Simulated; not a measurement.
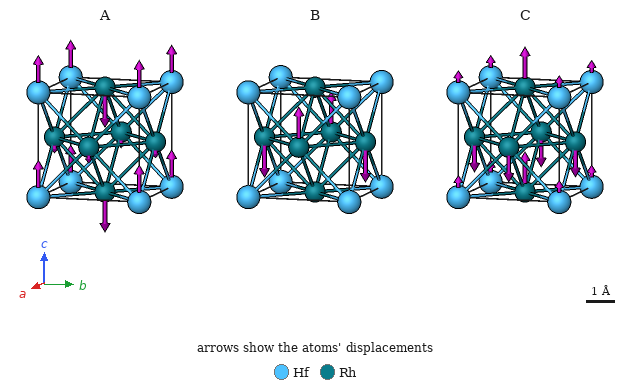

Modes of crystalline HfRh3, space group Pm-3m (No. 221), at the zone centre (one member of each degenerate set). The purple arrows are the displacements of the atoms (eigenvector over the root of the mass), of arbitrary overall length and sign. A ball-and-stick model of the cell of the calculation, seen slightly off an axis.

These are results of DFT LDA, scalar-relativistic, plane waves, PAW, not measurements.

The frequencies depend somewhat on the k-mesh and the smearing.

**Give the symmetry species and the selection rules of each.**

A is T₁u, infrared-active by symmetry (138 cm⁻¹). B is T₂u, silent by symmetry (neither infrared- nor Raman-active) (182 cm⁻¹). C is T₁u, infrared-active by symmetry (216 cm⁻¹). The crystal has a centre of inversion, so no mode is both. In a metal the free carriers screen the infrared response.

A run of the LDA phonon calculation behind this took 15 min on one thread of Intel Xeon Platinum 8259CL (Skylake/Cascade Lake), with a peak memory of 2.1 GiB. The host was shared, and the program was a development build.
